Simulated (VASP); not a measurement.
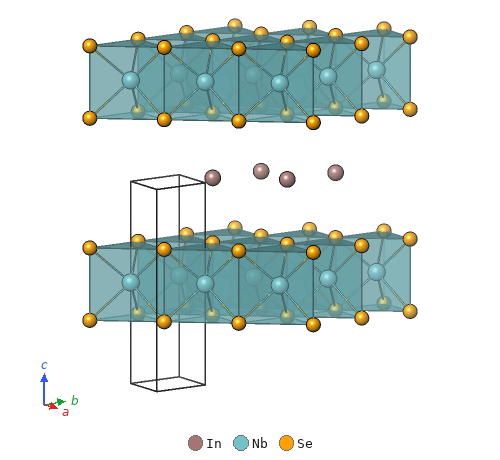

Polyhedra are drawn about Nb (bonds: Nb–Se below 2.9 Å); other atoms are plain spheres.

NbInSe₂ (space group P-6m2, No. 187): a cell listed in the Materials Project, as set up for an electronic-structure calculation.

Sharing among the drawn polyhedra:

```tsv
site	polyhedron	corner-sharing neighbours	edge-sharing	face-sharing	bond (Å)
Nb	NbSe6 trigonal prism	0	6	0	2.60
```

They form layers of edge-sharing trigonal prisms parallel to (001). Their corner atoms also have In as close neighbours (those links are not drawn).

The PBE single point behind this (4 atoms in its input) needed 79 s (wall time) on one MPI rank of Intel Xeon Platinum 8559C (Emerald Rapids). The host was shared with other jobs, which can slow a run.
